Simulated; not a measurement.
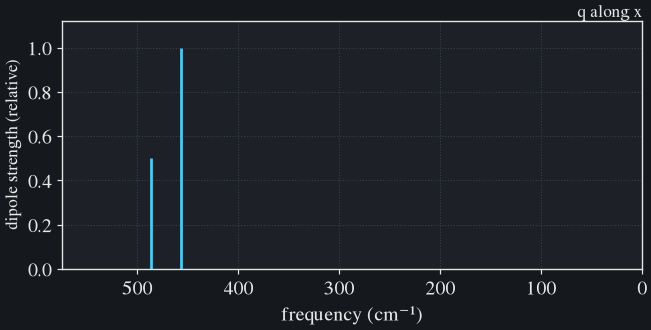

The figure shows the polar optical modes, transverse and longitudinal, approaching the zone centre along x for ZnS, space group F-43m (No. 216). The spectrum is scaled to its strongest line.

The given structure:
```cif
data_structure
_symmetry_space_group_name_H-M 'P 1'
_symmetry_Int_Tables_number 1
_cell_length_a 3.4102
_cell_length_b 3.4102
_cell_length_c 3.4102
_cell_angle_alpha 60.000
_cell_angle_beta 60.000
_cell_angle_gamma 60.000
_cell_volume 28.04
loop_
_atom_site_label
_atom_site_type_symbol
_atom_site_fract_x
_atom_site_fract_y
_atom_site_fract_z
_atom_site_occupancy
Zn1 Zn 0.00000 0.00000 0.00000 1
S1 S 0.75000 0.75000 0.75000 1
```

Calculation: optical phonons of an insulator on the approach to the zone centre along x, y and z with the field of polar modes, imaginary frequencies are negative; plane waves with PAW datasets. Level: PBEsol, no spin polarisation.

```
    setting     value
wave cutoff    420 eV
     k mesh  10×10×10
occupations     fixed
   pressure    50 GPa
```

> Which of the stronger lines are transverse and which longitudinal?

The transverse (TO, twofold) lines lie at 457.0 and the longitudinal (LO) ones at 485.9 cm⁻¹, the same along x, y and z by the cubic symmetry.

Run time: the PBEsol phonon run behind this took 28 s of wall time on one thread of Intel Xeon 6975P-C (Granite Rapids), with a peak memory of 0.59 GiB. The command was `dft run input.yaml --threads 1 --pin off --max-ram 3072MiB --backend cpu --events-out ev --progress --plain --runs-dir out`. The host was shared, so the time is rough. The program was a development build.
